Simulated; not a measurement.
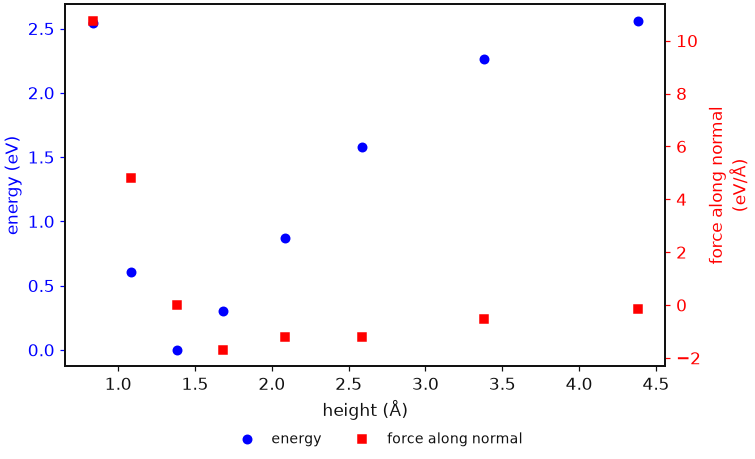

Calculation: energy and normal force of an adatom against its height over the highest atom of the given rigid slab, above the lowest point of a coarse grid of places, energies count from that point, plane waves with PAW datasets, Γ-centred k mesh. Level: PBE with D3(BJ), collinear spin.

```
       setting             value
   wave cutoff            420 eV
        k mesh             5×6×1
   occupations          Gaussian
smearing width           0.05 eV
      boundary  dipole corrected
     adsorbate                Ni
```

Cell as given: a = 6.219 Å, b = 4.979 Å, c = 25.283 Å, α = 90.00°, β = 90.00°, γ = 90.00°; 25 atoms.

**Figure.** Energy and force along normal against height for Ni lifted off a slab of content Al₁₂N₁₂.

The energy is 2.546 eV at height 0.834 Å and 2.561 eV at 4.384 Å; the lowest computed point is at height 1.384 Å (0.000 eV). The force along normal goes from 10.8 eV/Å at height 0.834 Å to −0.2 eV/Å at 4.384 Å, not monotonically, with a low of −1.7 eV/Å at 1.684 Å, and changes sign near 1.4 Å.

Limits of the calculation: a crossing between the sampled k points may be missed; another magnetic order may lie lower; odd k mesh can miss points on the zone edge; starting moments lost; xc potential rough in thin density.

Wall time of the runs with 25 atoms in the input: PBE+D3(BJ) single point (7 runs), 34 s to 7.9 min each; PBE+D3(BJ) relaxation, 2.1 min. They ran on 4 threads of AMD EPYC 9R45 (Zen 5). The times give a sense of scale, and aren't a controlled comparison. The hosts were shared with other jobs. The program was a development build.
